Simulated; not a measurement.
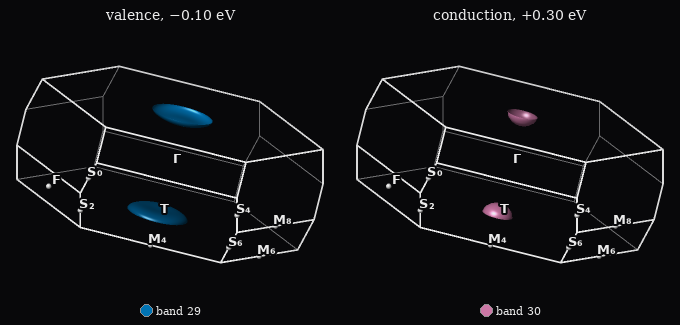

InSe (space group R3m, No. 160): constant-energy surfaces at both band edges (energies from each edge).

Method: DFT PBE, scalar-relativistic, plane waves, PAW; levels and slopes on a dense k mesh at the converged density. No spin polarisation. Mesh 18×18×18, interpolated with the band slopes. Unrelaxed database geometry (largest force 0.4 eV/Å).

Masses come from a second pass at points close to the extrema; at the energies drawn a band may no longer be parabolic.

**Is the gap direct or indirect, and how large does the calculation make it?**

The gap is direct, 0.44 eV at this level of theory, which underestimates gaps and can reorder valleys that lie close.

**Give the valleys and their effective masses.**

Valence band (extrema up to 0.10 eV from the edge): one maximum at T, principal masses 0.051, 2.59 and 2.59 mₑ. Band 29 forms the valence edge.
Conduction band (extrema up to 0.30 eV from the edge): one minimum at T, principal masses 0.053, 0.12 and 0.12 mₑ. Band 30 forms the conduction edge.

Spin-orbit coupling, left out here, can change the gap, its kind, the place of the band edges and the masses, since the compound holds In and Se. The mesh is coarse (steps of 0.10 Å⁻¹).

Time for the whole run: 120 s on 1 thread of Intel(R) Xeon(R) 6975P-C (Granite Rapids), on a shared host, peak memory 1.3 GiB.
